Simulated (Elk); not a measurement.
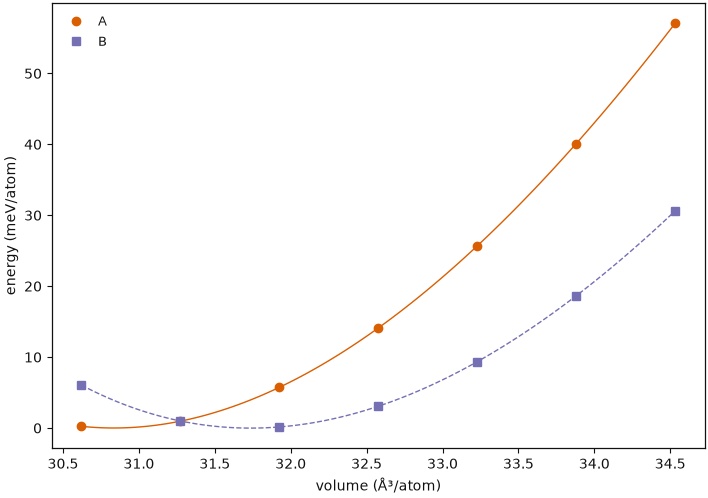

The figure compares two calculations of the energy against volume, each curve from its own zero. The first is for BaS, space group Fm-3m (No. 225).

The cell holds 2 atoms.

Calculation (Elk 11.2.3 (patched build)): all-electron LAPW DFT, no spin polarisation; energies at scaled volumes of the given cell, shape and fractions fixed, counted from the fit's minimum, third-order Birch-Murnaghan fit. Level: LDA.

| setting | value |
| --- | --- |
| k mesh | 7×7×7 |
| occupations | Fermi–Dirac |
| smearing width | 0.05 eV |
| potentials | APW+lo converged |
| program settings | rgkmax 10 |

In the second, the level changes from LDA to PBEsol.

Question: Which of A and B is the second calculation, and what did the change do?

Answer: B. The equilibrium volume rises from 30.84 to 31.74 Å³/atom (+2.9 %) and the bulk modulus falls from 50.8 to 46.5 GPa (−8.5 %).

V0 and the bulk modulus come from third-order Birch–Murnaghan fits.

Wall time of the runs with 2 atoms in the input: LDA equation of state, 2.4 min on 4 threads of Intel Xeon Platinum 8488C (Sapphire Rapids); PBEsol single point, 2.7 min on 4 threads of Arm Neoverse V2. The times give a sense of scale, and aren't a controlled comparison. The hosts were shared, so the times are rough.
